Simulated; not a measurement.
# What a change does: geometry relaxation on ZrO2

System: ZrO2 (6 atoms in the cell).
Method of the first run: DFT, PBEsol, PAW with the program's default frozen-core files, scalar-relativistic; relaxation of cell and atoms, no spin polarisation.

The structure derives from an entry of the Crystallography Open Database. Text and figures count atoms from 1; the logs count them from 0 in places.

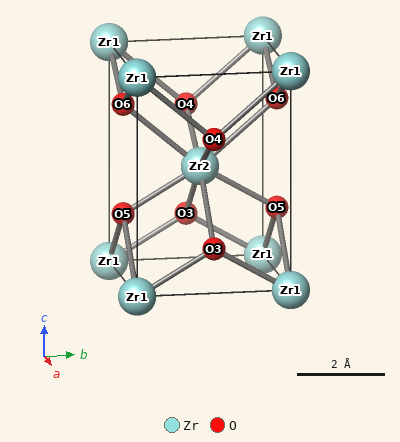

Figure 1. The structure as given in the input (ball-and-stick view of the cell of the calculation, seen slightly off an axis; atoms are numbered from 1 in the order of the input). Near neighbours in the crystal (not all of them lie inside the picture): Zr has 8 O at 2.08 to 2.37 Å; O has 4 Zr at 2.08 to 2.37 Å.

## Input file, the first run
```yaml
crystal:
  lattice:
    - [3.5961, 0.0, 0.0]
    - [0.0, 3.5961, 0.0]
    - [0.0, 0.0, 5.177]
  atoms:
    - { symbol: Zr, position: [0.0, 0.0, 0.0] }
    - { symbol: Zr, position: [0.5, 0.5, 0.5] }
    - { symbol: O, position: [0.0, 0.5, 0.203] }
    - { symbol: O, position: [0.0, 0.5, 0.703] }
    - { symbol: O, position: [0.5, 0.0, 0.297] }
    - { symbol: O, position: [0.5, 0.0, 0.797] }
kpoints:
  mp_grid: { grid: [8, 8, 6] }
scf:
  occupations: { method: fermi_dirac, width: 0.08 }
hamiltonian:
  xc: pbesol
  pseudopotentials: { kind: paw }
relax:
  f_tol: 0.002
  max_steps: 80
  cell: {}
output:
  forces: true
  stress: true
```

Command:
```bash
dft run input.yaml --threads 2 --pin off --max-ram 6144MiB --backend cpu --events-out ev --progress --plain --runs-dir out
```

Hardware: 2 threads of Arm Neoverse V1, 24 GiB of memory available, shared host.

## Output, shortened to warnings, some set-up lines, iterations and results (the first run)
```
Basis set: ecut = 420 eV, 1297 PW (Γ), exchange–correlation on 50×50×72 points (8 copies of the dense FFT grid, shifted against one another)
Symmetry: 16 space group operations
k-points: 60 of 384
Initial density: superposition of atomic densities (neutral atoms: chi_scale 0, normalization atom), corrected by the library's trained network
[...]
SCF iter   1: F=—  HF=-10511.423179 eV  |F-HF|=—  |Δ(HF+E_count)|=         —  Δρ=1.78e-2  dr2=1.72e-1  ethr=1.77e-3  ⟨swp⟩=4.8  Hψ=7424  notcnv=0
SCF iter   2: F=—  HF=-10511.382354 eV  |F-HF|=—  |Δ(HF+E_count)|=   4.08e-2  Δρ=4.52e-3  dr2=8.53e-3  ethr=3.59e-4  ⟨swp⟩=2.0  Hψ=3213  notcnv=0  defer=107
SCF iter   3: F=—  HF=-10511.380718 eV  |F-HF|=—  |Δ(HF+E_count)|=   1.64e-3  Δρ=1.78e-3  dr2=1.29e-3  ethr=1.78e-5  ⟨swp⟩=2.0  Hψ=2432  notcnv=0  defer=107
SCF iter   4: F=—  HF=-10511.380627 eV  |F-HF|=—  |Δ(HF+E_count)|=   9.12e-5  Δρ=2.47e-4  dr2=4.89e-5  ethr=2.68e-6  ⟨swp⟩=2.8  Hψ=3345  notcnv=0  defer=107
SCF iter   5: F=—  HF=-10511.380658 eV  |F-HF|=—  |Δ(HF+E_count)|=   3.13e-5  Δρ=5.55e-5  dr2=2.21e-6  ethr=1.02e-7  ⟨swp⟩=2.0  Hψ=2411  notcnv=0  defer=107
[... 53 lines ...]
SCF iter   3: F=—  HF=-10511.384598 eV  |F-HF|=—  |Δ(HF+E_count)|=  7.86e-10  Δρ=1.09e-6  dr2=4.40e-10  ethr=2.30e-12  ⟨swp⟩=2.0  Hψ=2685  notcnv=0
SCF iter   4: F=—  HF=-10511.384598 eV  |F-HF|=—  |Δ(HF+E_count)|=  2.51e-10  Δρ=3.44e-7  dr2=6.81e-11  ethr=1.00e-12  ⟨swp⟩=2.0  Hψ=2476  notcnv=0
SCF iter   5: F=-10511.384598 eV  HF=-10511.384598 eV  |F-HF|=9.09e-12  |Δ(HF+E_count)|=  4.18e-11  Δρ=1.39e-7  dr2=9.82e-12  ethr=1.00e-12  ⟨swp⟩=4.0  Hψ=5368  notcnv=0
SCF 9 converged in 5 iterations: F = -10511.384598 eV  dr2 = 9.82e-12
relax step   9: F+E_penalty+E_count = -10511.38459777 eV  Δ(F+E_penalty+E_count) = +1.360e-4 eV  max|allowed force component| = 1.543e-5 eV/Å  Δτ_max = 0.0000 Å  P = -0.003 …
basis re-selected at this cell: Δ(F+E_penalty+E_count) = +1.360e-4 eV, ΔP = -0.001 GPa vs the last step (what re-selecting the basis moved, of the pressure what is left beyond the Pulay correction that the steps carried, after the strain that the cell walked since its last selection, with what the …
SCF converged after 5 iterations
Free energy (F): -10511.384598 eV
Harris-Foulkes:  -10511.384598 eV  (|F-HF|=9.09e-12)
Internal energy: -10511.384598 eV  (E = F + TS)
E sigma→0 (E₀):  -10511.384598 eV
Fermi energy:    13.391698 eV
--- Per-component energies (eV) ---
  E_band       = -136.557998
  E_kinetic    = 1373.700549
  E_local      = -2315.488854  (includes V_loc(G=0)·N_el)
  E_nonlocal   = 347.517268
  E_hartree    = 760.806108
  E_xc         = -617.408753
  E_vxc        = -761.356594  (∫ρ·V_xc dr)
  E_paw        = -6407.152112  (= ΣΔE_a)
  E_vpaw       = -302.552521  (= ΣTr[D̂ρ^β])
  E_aug_tail   = 0.010029  (compensation charges beyond the density's cutoff)
  E_ewald      = -3653.841425
  E_core_change = 0.472593  (= ΣΔE_core)
  E_smearing   = -0.000000  (= −TS)
  E_closure    = -0.000000  (closes the sum)
  Σ components = -10511.384598   (vs F -10511.384598, Δ=0.00e0)
--- Forces (eV/Å), atoms counted from 1 ---
  atom   1  Zr    -0.00000000     0.00000000     0.00000000
  atom   2  Zr     0.00000000     0.00000000    -0.00000000
  atom   3  O      0.00000000     0.00000000     0.00001543
  atom   4  O     -0.00000000     0.00000000     0.00001543
  atom   5  O     -0.00000000     0.00000000    -0.00001543
  atom   6  O      0.00000000     0.00000000    -0.00001543
  max |Σ_I F_I| component: 2.08e-17 eV/Å
--- Stress (GPa, compression-positive) ---
       -0.003257       0.000000      -0.000000
        0.000000      -0.003257       0.000000
       -0.000000       0.000000      -0.001930
  P = ⅓ Tr σ = -0.0028 GPa (-0.028 kbar)
--- Relaxed structure (7 steps of the walk, 6 accepted, 2 SCFs on fresh bases) ---
  F+E_penalty+E_count = -10511.38459777 eV   max|allowed force component| = 1.543e-5 eV/Å   (the final SCF, on the basis selected at the relaxed cell)
  cell:  # Å, volume = 66.5187 Å³
    - [3.5844768323978555, 3.997633437793841e-36, 0.0]
    - [3.997633437793841e-36, 3.5844768323978555, 0.0]
    - [0.0, 0.0, 5.177166470495249]
  atoms:
[...]
```

For the second run the input was changed thus:
```diff
-  mp_grid: { grid: [8, 8, 6] }
+  mp_grid: { grid: [6, 6, 4] }
-  occupations: { method: fermi_dirac, width: 0.08 }
+  occupations: { method: fixed }
+  algorithm: density_mixing
```

Predict how the results change.

The free energy of the second run is 0.01 meV per atom lower, the joint effect of these numerical settings. The number of SCF iterations is the same. The irreducible k-points go from 60 to 30. On the same kind of shared host the second run took about 0.47 times as long.

## Output, shortened to warnings, some set-up lines, iterations and results (the second run)
```
Basis set: ecut = 420 eV, 1297 PW (Γ), exchange–correlation on 50×50×72 points (8 copies of the dense FFT grid, shifted against one another)
Symmetry: 16 space group operations
k-points: 30 of 144
Initial density: superposition of atomic densities (neutral atoms: chi_scale 0, normalization atom), corrected by the library's trained network
[...]
SCF iter   1: F=—  HF=-10511.422913 eV  |F-HF|=—  |Δ(HF+E_count)|=         —  Δρ=1.78e-2  dr2=1.72e-1  ethr=1.77e-3  ⟨swp⟩=4.0  Hψ=3330  notcnv=0  defer=66
SCF iter   2: F=—  HF=-10511.382021 eV  |F-HF|=—  |Δ(HF+E_count)|=   4.09e-2  Δρ=4.50e-3  dr2=8.44e-3  ethr=3.58e-4  ⟨swp⟩=2.0  Hψ=1540  notcnv=0  defer=118
SCF iter   3: F=—  HF=-10511.380398 eV  |F-HF|=—  |Δ(HF+E_count)|=   1.62e-3  Δρ=1.78e-3  dr2=1.28e-3  ethr=1.76e-5  ⟨swp⟩=2.0  Hψ=1263  notcnv=0  defer=60
SCF iter   4: F=—  HF=-10511.380316 eV  |F-HF|=—  |Δ(HF+E_count)|=   8.15e-5  Δρ=2.57e-4  dr2=5.21e-5  ethr=2.68e-6  ⟨swp⟩=2.0  Hψ=1562  notcnv=0  defer=60
SCF iter   5: F=—  HF=-10511.380349 eV  |F-HF|=—  |Δ(HF+E_count)|=   3.25e-5  Δρ=6.41e-5  dr2=2.70e-6  ethr=1.08e-7  ⟨swp⟩=2.0  Hψ=1222  notcnv=0
[... 53 lines ...]
SCF iter   3: F=—  HF=-10511.384641 eV  |F-HF|=—  |Δ(HF+E_count)|=  7.11e-10  Δρ=1.02e-6  dr2=4.20e-10  ethr=2.26e-12  ⟨swp⟩=2.0  Hψ=1320  notcnv=0  defer=119
SCF iter   4: F=—  HF=-10511.384641 eV  |F-HF|=—  |Δ(HF+E_count)|=  2.93e-10  Δρ=3.15e-7  dr2=7.03e-11  ethr=1.00e-12  ⟨swp⟩=2.1  Hψ=1136  notcnv=0  defer=119
SCF iter   5: F=-10511.384641 eV  HF=-10511.384641 eV  |F-HF|=1.09e-11  |Δ(HF+E_count)|=  5.46e-11  Δρ=1.36e-7  dr2=7.59e-12  ethr=1.00e-12  ⟨swp⟩=3.8  Hψ=2543  notcnv=0
SCF 9 converged in 5 iterations: F = -10511.384641 eV  dr2 = 7.59e-12
relax step   9: F+E_penalty+E_count = -10511.38464056 eV  Δ(F+E_penalty+E_count) = +1.138e-4 eV  max|allowed force component| = 5.991e-6 eV/Å  Δτ_max = 0.0000 Å  P = -0.003 …
basis re-selected at this cell: Δ(F+E_penalty+E_count) = +1.138e-4 eV, ΔP = -0.001 GPa vs the last step (what re-selecting the basis moved, of the pressure what is left beyond the Pulay correction that the steps carried, after the strain that the cell walked since its last selection, with what the …
SCF converged after 5 iterations
Free energy (F): -10511.384641 eV
Harris-Foulkes:  -10511.384641 eV  (|F-HF|=1.09e-11)
Internal energy: -10511.384641 eV  (E = F + TS)
E sigma→0 (E₀):  -10511.384641 eV
Fermi energy:    11.248679 eV
--- Per-component energies (eV) ---
  E_band       = -136.551401
  E_kinetic    = 1373.698618
  E_local      = -2315.473091  (includes V_loc(G=0)·N_el)
  E_nonlocal   = 347.519383
  E_hartree    = 760.801440
  E_xc         = -617.408189
  E_vxc        = -761.355862  (∫ρ·V_xc dr)
  E_paw        = -6407.152886  (= ΣΔE_a)
  E_vpaw       = -302.553282  (= ΣTr[D̂ρ^β])
  E_aug_tail   = 0.010029  (compensation charges beyond the density's cutoff)
  E_ewald      = -3653.852537
  E_core_change = 0.472593  (= ΣΔE_core)
  E_smearing   = -0.000000  (= −TS)
  E_closure    = 0.000000  (closes the sum)
  Σ components = -10511.384641   (vs F -10511.384641, Δ=0.00e0)
--- Forces (eV/Å), atoms counted from 1 ---
  atom   1  Zr    -0.00000000     0.00000000     0.00000000
  atom   2  Zr     0.00000000     0.00000000    -0.00000000
  atom   3  O      0.00000000     0.00000000     0.00000599
  atom   4  O     -0.00000000     0.00000000     0.00000599
  atom   5  O     -0.00000000     0.00000000    -0.00000599
  atom   6  O      0.00000000     0.00000000    -0.00000599
  max |Σ_I F_I| component: 6.94e-18 eV/Å
--- Stress (GPa, compression-positive) ---
       -0.003113       0.000000      -0.000000
        0.000000      -0.003113       0.000000
       -0.000000       0.000000      -0.001985
  P = ⅓ Tr σ = -0.0027 GPa (-0.027 kbar)
--- Relaxed structure (7 steps of the walk, 6 accepted, 2 SCFs on fresh bases) ---
  F+E_penalty+E_count = -10511.38464056 eV   max|allowed force component| = 5.991e-6 eV/Å   (the final SCF, on the basis selected at the relaxed cell)
  cell:  # Å, volume = 66.5183 Å³
    - [3.5844861488626925, -8.195148547477374e-35, 0.0]
    - [-8.195148547477374e-35, 3.5844861488626925, 0.0]
    - [0.0, 0.0, 5.177107085189795]
  atoms:
[...]
```

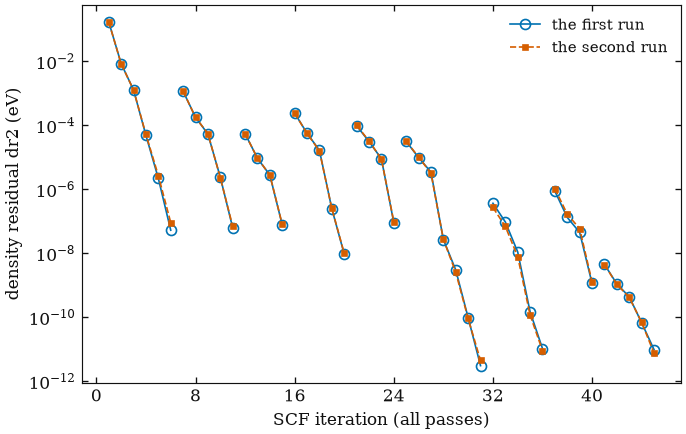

Figure 2. Convergence of the two runs: density residual dr2 against the SCF iteration. A break in a curve parts two SCF passes. The first run takes 45 iterations in all, and the second run takes 45.

## The two runs side by side

| quantity | the first run | the second run |
| --- | --- | --- |
| outcome | converged | converged |
| free energy per atom (eV) | −1751.8974 | −1751.8974 |
| pressure (GPa) | 0.00 | 0.00 |
| largest force (eV/Å) | 0.000 | 0.000 |
| SCF iterations | 45 | 45 |
| irreducible k-points | 60 | 30 |
| wall time (shared host) | 27 s | 13 s |
